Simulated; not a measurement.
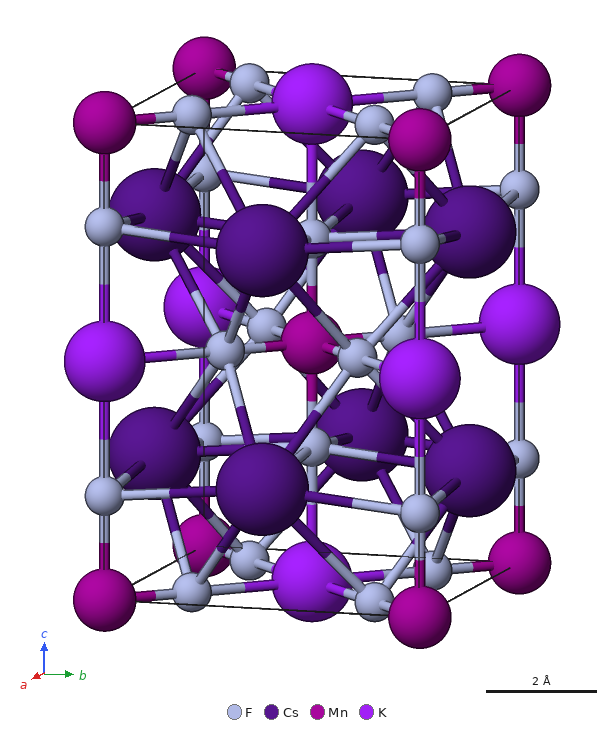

The crystal in a ball-and-stick representation, seen slightly off an axis. The lines enclose the conventional unit cell; boundary atoms appear with their images.

The composition is Cs₂KMnF₆.

Question: What is the coordination of F?

Answer: Four Cs, one Mn and one K in a distorted octahedral arrangement (about 3.0 to 3.1 Å to Cs, 1.8 to 1.9 Å to Mn, 2.5 Å to K).

Question: Which atoms are bonded to Mn?

Answer: Six F in a distorted octahedral arrangement at about 1.8 to 1.9 Å.

Question: How far does the bonding extend?

Answer: With all bonds counted the structure is a three-dimensional framework. Leaving out the bonds to Cs and K, what remains is separate MnF6 groups.

Note that this is a structure as deposited in the Crystallography Open Database, scaled to 96.0 % of the listed volume, and that it hasn't been relaxed. A calculation with the program used it as input.

At this level of theory the cell isn't at rest (compressed, at 11 GPa and force components up to 1.4 eV/Å), so its distances can differ from those at equilibrium, the more so the softer the solid.

Run time: the run behind this (10 atoms in its input) took 55 s on 2 threads (processor not recorded). The program was a development build.
